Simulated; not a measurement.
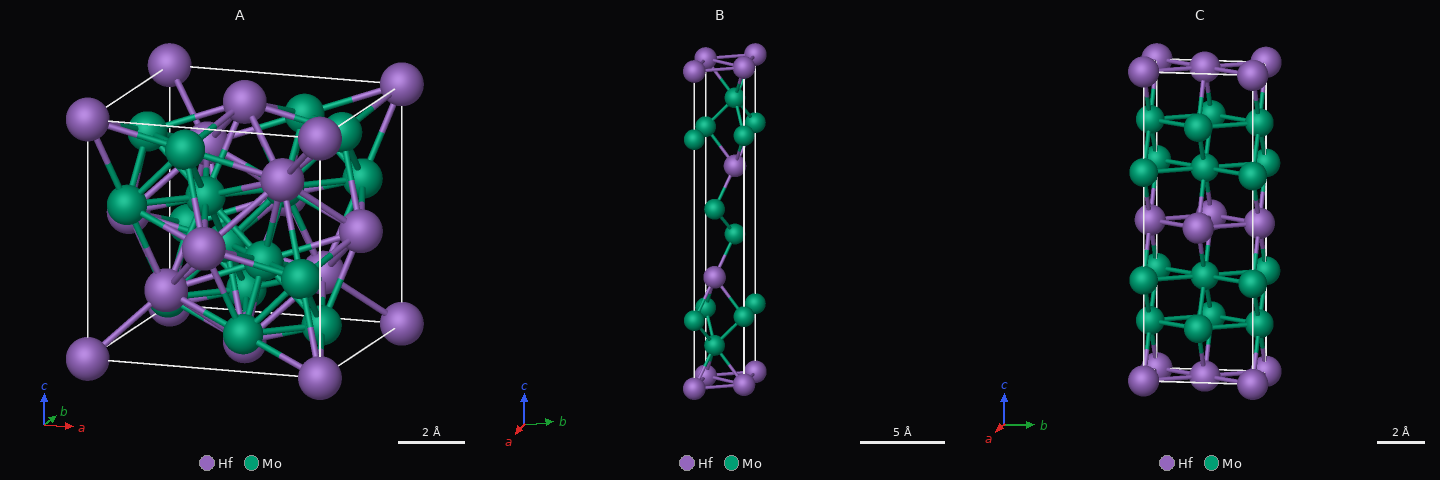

Three structures of HfMo2, each relaxed to rest (conventional cells in solid outline, small ones repeated, each panel with its own scale). Method: DFT PBE, scalar-relativistic, plane waves, PAW, without spin polarisation.

> Name the structure in each panel.

A: cubic Laves phase (C15, MgCu₂ type), Fd-3m; B: 9 atoms a cell on a rhombohedral (trigonal R) lattice, R-3m; C: 12 atoms a cell on a face-centred orthorhombic lattice, Fmmm.

> Rank them by energy, lowest first.

A, then C (+220 meV/atom) and B (+467 meV/atom), energies at zero smearing.

> Collect the results in a table.

| panel | structure | E − E(lowest) (meV/atom) | volume (Å³/atom) | gap (eV) |
| --- | --- | --- | --- | --- |
| A | Fd-3m | 0 | 18.1 | metal |
| C | Fmmm | 220 | 17.5 | metal |
| B | R-3m | 467 | 18.2 | metal |

Some of these may be structure types tried for this composition rather than known phases, and the most stable form need not be among them. Gaps are taken on the k-mesh, the band path or extra points of each run.

Time and hardware: 3 timed runs behind this (PBE cell relaxation; inputs of 3 to 6 atoms) took 70 s to 7.6 min of wall time each, on one thread of Intel Xeon Platinum 8375C (Ice Lake), where recorded. Some hosts were shared with other jobs. The program was a development build.
